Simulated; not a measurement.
**Two runs on LaHg**

System: LaHg (2 atoms in the cell).
Method of run A: DFT, PBEsol, all-electron LAPW, scalar-relativistic, no spin polarisation.

The structure derives from a Materials Project entry. Text and figures count atoms from 1; the logs count them from 0 in places.

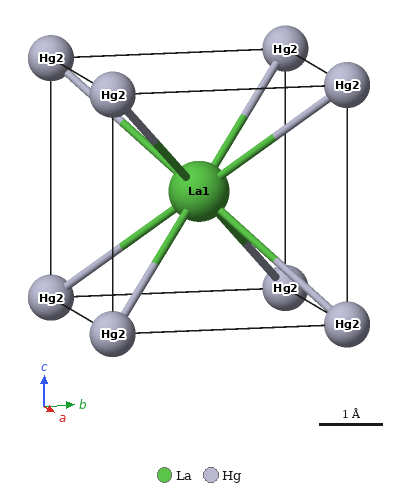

Figure 1. The input geometry (ball-and-stick view of the cell of the calculation, seen slightly off an axis; atoms are numbered from 1 in the order of the input).

The input, run A:
```yaml
crystal:
  lattice:
    - [3.89793592, 0.0, 0.0]
    - [0.0, 3.89793592, 0.0]
    - [0.0, 0.0, 3.89793592]
  atoms:
    - { symbol: La, position: [0.5, 0.5, 0.5] }
    - { symbol: Hg, position: [0.0, 0.0, 0.0] }
kpoints:
  mp_grid: { grid: [9, 9, 9] }
  band_path:
    path:
      - [0.0, 0.0, 0.0]
      - [0.0, 0.5, 0.0]
      - [0.5, 0.5, 0.0]
      - [0.0, 0.0, 0.0]
      - [0.5, 0.5, 0.5]
      - [0.0, 0.5, 0.0]
      - [0.5, 0.5, 0.5]
      - [0.5, 0.5, 0.0]
    npoints: 5
scf:
  occupations: { method: fermi_dirac, width: 0.05 }
hamiltonian:
  xc: pbesol
  pseudopotentials: { kind: all_electron, lapw: { basis_error: 0.001 } }
output:
  forces: true
  stress: true
  eigenvalues: true
```

Hardware: 1 thread of an Arm (aarch64) CPU, shared host.

Output, shortened to warnings, some set-up lines, iterations and results (run A):
```
Basis set: ecut = 157.27165470341595 eV, 251 PW (Γ), exchange–correlation at level 2
Symmetry: 48 space group operations
k-points: 35 of 729
Initial density: superposition of atomic densities (chi_scale 0.1, normalization cell, long waves kept (reshape's long-wave potential 0.00 eV rms))
[...]
SCF iter   1: F=—  HF=-764705.402922 eV  |F-HF|=—  |Δ(HF+E_count)|=         —  Δρ=1.30e-2  dr2=2.28e-1  ethr=3.62e-4  ⟨swp⟩=2.2  Hψ=8258  notcnv=0
SCF iter   2: F=—  HF=-764705.013183 eV  |F-HF|=—  |Δ(HF+E_count)|=   3.90e-1  Δρ=5.02e-3  dr2=3.06e-2  ethr=3.62e-4  ⟨swp⟩=3.0  Hψ=4657  notcnv=0
SCF iter   3: F=—  HF=-764704.912879 eV  |F-HF|=—  |Δ(HF+E_count)|=   1.00e-1  Δρ=3.03e-3  dr2=5.59e-3  ethr=4.86e-5  ⟨swp⟩=3.0  Hψ=4474  notcnv=0
SCF iter   4: F=—  HF=-764704.911560 eV  |F-HF|=—  |Δ(HF+E_count)|=         —  Δρ=1.94e-3  dr2=2.68e-3  ethr=8.87e-6  ⟨swp⟩=2.0  Hψ=4204  notcnv=0
SCF iter   5: F=—  HF=-764704.911759 eV  |F-HF|=—  |Δ(HF+E_count)|=   1.99e-4  Δρ=9.56e-4  dr2=7.76e-4  ethr=4.25e-6  ⟨swp⟩=2.0  Hψ=4204  notcnv=0
SCF iter   6: F=—  HF=-764704.911795 eV  |F-HF|=—  |Δ(HF+E_count)|=   3.62e-5  Δρ=2.37e-4  dr2=4.06e-5  ethr=6.45e-8  ⟨swp⟩=2.0  Hψ=6939  notcnv=0
SCF iter   7: F=—  HF=-764704.911757 eV  |F-HF|=—  |Δ(HF+E_count)|=   3.82e-5  Δρ=1.02e-4  dr2=1.04e-5  ethr=6.45e-8  ⟨swp⟩=2.3  Hψ=4213  notcnv=0
SCF iter   8: F=—  HF=-764704.911749 eV  |F-HF|=—  |Δ(HF+E_count)|=   8.44e-6  Δρ=4.36e-5  dr2=1.93e-6  ethr=1.65e-8  ⟨swp⟩=2.0  Hψ=4204  notcnv=0
SCF iter   9: F=—  HF=-764704.911748 eV  |F-HF|=—  |Δ(HF+E_count)|=   7.18e-8  Δρ=1.09e-5  dr2=1.07e-7  ethr=3.06e-9  ⟨swp⟩=2.0  Hψ=4204  notcnv=0
SCF iter  10: F=-764704.911748 eV  HF=-764704.911748 eV  |F-HF|=3.39e-8  |Δ(HF+E_count)|=   1.19e-7  Δρ=4.75e-6  dr2=3.39e-8  ethr=1.70e-10  ⟨swp⟩=3.0  Hψ=4289  notcnv=0
SCF 1 converged in 10 iterations: F = -764704.911748 eV  dr2 = 3.39e-8
NSCF: frozen V_eff on 36 k-points
SCF converged after 10 iterations
Free energy (F): -764704.911748 eV
Harris-Foulkes:  -764704.911748 eV  (|F-HF|=3.39e-8)
Internal energy: -764704.885241 eV  (E = F + TS)
E sigma→0 (E₀):  -764704.898495 eV
Entropy (-TS):   -0.026508 eV (-13.254 meV/atom)
Fermi energy:    16.166188 eV
--- Per-component energies (eV) ---
  E_band       = -3804.333935
  E_kinetic    = 857220.356915
  E_xc         = -15448.936996
  E_electrostatic = -1606476.305160  (all electrons and nuclei)
  E_smearing   = -0.026508  (= −TS)
  E_closure    = 0.000000  (closes the sum)
  E_atoms      = -764697.952190  (free atoms, spherical and without spin; not in F)
  Σ components = -764704.911748   (vs F -764704.911748, Δ=0.00e0)
  Basis errors (estimates in eV, not in F): energy 2.6e-4 per atom: plane waves 2.4e-4 (1.2e-4 summed), levels above the bands 4.2e-17, relativity 4.2e-9, radial functions 2.7e-5, core shells 7.1e-9; eigenvalues (radial functions only) 2.0e-6; not estimated: angular momenta, meshes, grids; target …
--- Forces (eV/Å), atoms counted from 1 ---
  atom   1  La    -0.00000000    -0.00000000     0.00000000
  atom   2  Hg     0.00000000     0.00000000     0.00000000
  max |Σ_I F_I| component: 5.78e-30 eV/Å
--- Stress (GPa, compression-positive) ---
       -2.297974       0.000000       0.000000
        0.000000      -2.297974       0.000000
        0.000000       0.000000      -2.297974
  P = ⅓ Tr σ = -2.2980 GPa (-22.980 kbar)
```

Run B used a changed input.

The two runs side by side:

| quantity | run A | run B |
| --- | --- | --- |
| outcome | converged | converged |
| free energy per atom (eV) | −382352.4559 | −382237.2561 |
| energy per atom, smearing taken to zero (eV) | −382352.4492 | −382237.2496 |
| pressure (GPa) | −2.30 | −4.14 |
| largest force (eV/Å) | 0.000 | 0.000 |
| SCF iterations | 10 | 10 |
| irreducible k-points | 35 | 35 |
| plane waves at Γ | 251 | 251 |
| wall time (shared host) | 18 s | 18 s |

Which change of the input explains these differences?

The change (lines with − go, lines with + come):
```diff
-  xc: pbesol
+  xc: lda
```

The total energies belong to different methods, so their difference says nothing on which is more stable or more accurate. The pressure goes from −2.30 to −4.14 GPa. The functional changes from PBEsol to LDA. Along LDA, PBEsol, PBE and RPBE the binding weakens and the preferred volume grows, so the same cell is under more pressure with the later ones. The number of SCF iterations is the same.

Output, shortened to warnings, some set-up lines, iterations and results (run B):
```
Basis set: ecut = 156.4904897606847 eV, 251 PW (Γ), exchange–correlation at level 2
Symmetry: 48 space group operations
k-points: 35 of 729
Initial density: superposition of atomic densities (chi_scale 0.1, normalization cell, long waves kept (reshape's long-wave potential 0.00 eV rms))
[...]
SCF iter   1: F=—  HF=-764474.965734 eV  |F-HF|=—  |Δ(HF+E_count)|=         —  Δρ=1.15e-2  dr2=1.73e-1  ethr=2.74e-4  ⟨swp⟩=2.3  Hψ=8282  notcnv=0
SCF iter   2: F=—  HF=-764474.617907 eV  |F-HF|=—  |Δ(HF+E_count)|=   3.48e-1  Δρ=5.54e-3  dr2=4.12e-2  ethr=2.74e-4  ⟨swp⟩=3.0  Hψ=4677  notcnv=0
SCF iter   3: F=—  HF=-764474.514034 eV  |F-HF|=—  |Δ(HF+E_count)|=   1.04e-1  Δρ=3.01e-3  dr2=6.36e-3  ethr=6.53e-5  ⟨swp⟩=2.3  Hψ=4424  notcnv=0
SCF iter   4: F=—  HF=-764474.512493 eV  |F-HF|=—  |Δ(HF+E_count)|=   1.54e-3  Δρ=1.93e-3  dr2=3.09e-3  ethr=1.01e-5  ⟨swp⟩=2.0  Hψ=4205  notcnv=0
SCF iter   5: F=—  HF=-764474.512462 eV  |F-HF|=—  |Δ(HF+E_count)|=   3.12e-5  Δρ=9.95e-4  dr2=1.01e-3  ethr=4.90e-6  ⟨swp⟩=2.0  Hψ=4205  notcnv=0
SCF iter   6: F=—  HF=-764474.512328 eV  |F-HF|=—  |Δ(HF+E_count)|=   1.34e-4  Δρ=2.36e-4  dr2=4.41e-5  ethr=7.00e-8  ⟨swp⟩=2.0  Hψ=6940  notcnv=0
SCF iter   7: F=—  HF=-764474.512291 eV  |F-HF|=—  |Δ(HF+E_count)|=   3.64e-5  Δρ=7.51e-5  dr2=3.65e-6  ethr=7.00e-8  ⟨swp⟩=2.0  Hψ=4205  notcnv=0
SCF iter   8: F=—  HF=-764474.512283 eV  |F-HF|=—  |Δ(HF+E_count)|=   7.91e-6  Δρ=3.54e-5  dr2=1.19e-6  ethr=5.80e-9  ⟨swp⟩=2.9  Hψ=4268  notcnv=0
SCF iter   9: F=—  HF=-764474.512284 eV  |F-HF|=—  |Δ(HF+E_count)|=   4.12e-7  Δρ=1.63e-5  dr2=4.27e-7  ethr=1.90e-9  ⟨swp⟩=2.0  Hψ=4205  notcnv=0
SCF iter  10: F=-764474.512283 eV  HF=-764474.512283 eV  |F-HF|=3.61e-9  |Δ(HF+E_count)|=   3.54e-7  Δρ=3.80e-6  dr2=1.19e-8  ethr=6.78e-10  ⟨swp⟩=2.5  Hψ=4229  notcnv=0
SCF 1 converged in 10 iterations: F = -764474.512283 eV  dr2 = 1.19e-8
NSCF: frozen V_eff on 36 k-points
SCF converged after 10 iterations
Free energy (F): -764474.512283 eV
Harris-Foulkes:  -764474.512283 eV  (|F-HF|=3.61e-9)
Internal energy: -764474.485989 eV  (E = F + TS)
E sigma→0 (E₀):  -764474.499136 eV
Entropy (-TS):   -0.026294 eV (-13.147 meV/atom)
Fermi energy:    16.020611 eV
--- Per-component energies (eV) ---
  E_band       = -3813.599063
  E_kinetic    = 856805.131597
  E_xc         = -15216.484202
  E_electrostatic = -1606063.133385  (all electrons and nuclei)
  E_smearing   = -0.026294  (= −TS)
  E_closure    = 0.000000  (closes the sum)
  E_atoms      = -764466.927157  (free atoms, spherical and without spin; not in F)
  Σ components = -764474.512283   (vs F -764474.512283, Δ=0.00e0)
  Basis errors (estimates in eV, not in F): energy 2.7e-4 per atom: plane waves 2.4e-4 (1.3e-4 summed), levels above the bands 2.9e-16, relativity 9.2e-9, radial functions 2.8e-5, core shells 6.6e-9; eigenvalues (radial functions only) 1.3e-6; not estimated: angular momenta, meshes, grids; target …
--- Forces (eV/Å), atoms counted from 1 ---
  atom   1  La    -0.00000000    -0.00000000    -0.00000000
  atom   2  Hg     0.00000000    -0.00000000    -0.00000000
  max |Σ_I F_I| component: 8.94e-30 eV/Å
--- Stress (GPa, compression-positive) ---
       -4.142317      -0.000000      -0.000000
       -0.000000      -4.142317       0.000000
       -0.000000       0.000000      -4.142317
  P = ⅓ Tr σ = -4.1423 GPa (-41.423 kbar)
```

For both runs: Spin–orbit coupling is left out, which matters for Hg.
